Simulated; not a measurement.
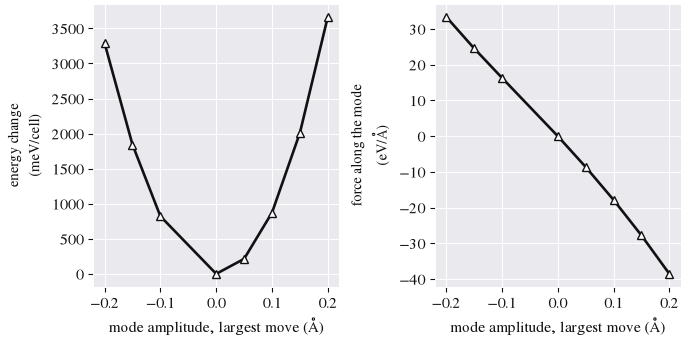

The plot gives the computed energy change and force along the mode against mode amplitude for Al₂O₃, space group R-3c (No. 167).

The given structure:
```yaml
crystal:
  lattice:
    - [2.37957, 1.37385, 4.33164]
    - [-2.37957, 1.37385, 4.33164]
    - [0.00000, -2.74769, 4.33164]
  atoms:
    - { symbol: Al, position: [0.85192, 0.85192, 0.85192] }
    - { symbol: Al, position: [0.64808, 0.64808, 0.64808] }
    - { symbol: Al, position: [0.14808, 0.14808, 0.14808] }
    - { symbol: Al, position: [0.35192, 0.35192, 0.35192] }
    - { symbol: O, position: [0.05639, 0.44361, 0.75000] }
    - { symbol: O, position: [0.75000, 0.05639, 0.44361] }
    - { symbol: O, position: [0.44361, 0.75000, 0.05639] }
    - { symbol: O, position: [0.94361, 0.55639, 0.25000] }
    - { symbol: O, position: [0.25000, 0.94361, 0.55639] }
    - { symbol: O, position: [0.55639, 0.25000, 0.94361] }
```

Displacement pattern for amplitude 1 (x, y, z for each atom, in the order of the cell):
```csv
atom,x,y,z
Al1,-0.71,-0.71,0.00
Al2,0.14,-0.99,0.00
Al3,0.71,0.71,0.00
Al4,-0.14,0.99,0.00
O5,-0.24,-0.09,0.18
O6,0.19,-0.46,-0.14
O7,-0.35,-0.64,-0.04
O8,0.24,0.09,-0.18
O9,-0.19,0.46,0.14
O10,0.35,0.64,0.04
```

How it was computed, with an electronic-structure code: a normal mode of the cell frozen into a crystal at growing amplitude, by plane-wave density functional theory with PAW datasets, free energies less that of the undisturbed cell; scalar-relativistic. Level: r2SCAN, no spin polarisation.

- wave cutoff: 500 eV
- k mesh: 6×6×6
- occupations: Gaussian
- smearing width: 0.05 eV
- k shift: (0, 0, 0) (mesh steps)
- start: relaxed

**Is the given structure stable along this path?**

Yes: the energy rises on both sides of the starting structure, which is therefore a minimum along this path.

**What does the force along the mode do across the range?**

It falls from 33.4 eV/Å at mode amplitude −0.20 Å to −38.6 eV/Å at 0.20 Å, and changes sign near 0.00 Å.

**What does the calculation give for the harmonic force constant k (E = k x²/2 near the start)?**

168 eV/Å².

**What does the calculation give for the phonon wavenumber?**

578 cm⁻¹.

Run times: 8 of the runs behind this (r2SCAN single point; inputs of 10 atoms) took 3.2 to 23 s of wall time each (median 23 s), on 2 threads of AMD EPYC 9R45 (Zen 5) or Intel Xeon Platinum 8175M (Skylake/Cascade Lake). Launch command: `dft run input.yaml --threads 2 --pin off --max-ram 5120MiB --backend cpu --events-out ev --progress --plain --runs-dir out`. The hosts were shared, so the times are rough. The program was a development build.
